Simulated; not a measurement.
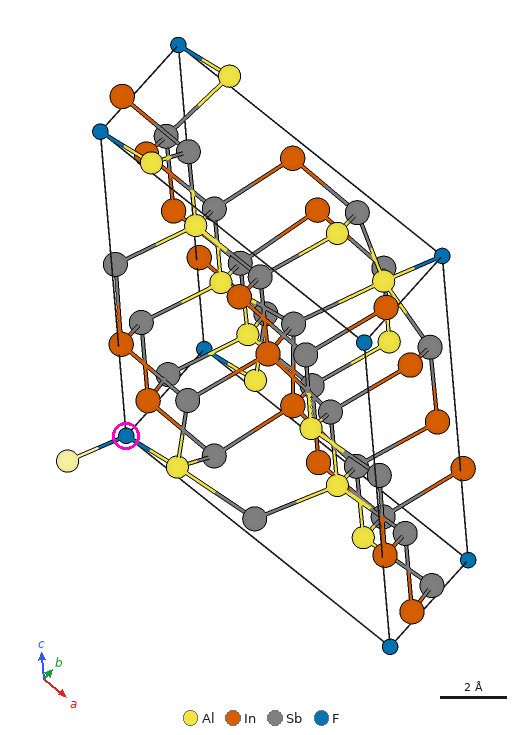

Ball-and-stick drawing of the structure, looking slightly off an axis. The box is the simulation cell; atoms on or close to its faces, edges and corners are drawn wherever they repeat. The neighbours of the ringed atom that lie outside the box are added in fainter colours.

The box has a = 11.124 Å, b = 11.124 Å, c = 11.124 Å, α = 109.37°, β = 109.52°, γ = 109.52°.

Bonding distances used: Al–F up to 2.31 Å, Al–Sb up to 3.38 Å, In–Sb up to 3.59 Å (cut-off distances).

The composition is Al8In8Sb16F.

Q: To which atoms is each In bonded?

A: Four Sb in a distorted tetrahedral arrangement at about 2.8 to 2.9 Å.

Q: Name the atom inside the ring and give its neighbours.

A: It is the only fluorine atom in the cell, bonded to two Al in a bent arrangement at about 2.0 Å.

Q: How do the bonded atoms link up through the crystal?

A: The bonds build a three-dimensional framework.

Its origin is a structure listed in the Materials Project, repeated into a supercell with a point defect put in. The atoms were relaxed in a fixed cell with the program, DFT PBE, scalar-relativistic, plane waves, PAW.

Cost: the PBE relaxation behind this (33 atoms in its input) needed 1.9 min of wall time on 4 threads of Intel Xeon 6975P-C (Granite Rapids), with a peak memory of 4.3 GiB. Command: `dft run input.yaml --threads 4 --pin off --max-ram 10240MiB --backend cpu --events-out ev --progress --plain --runs-dir out`. The host was shared, and the program was a development build.
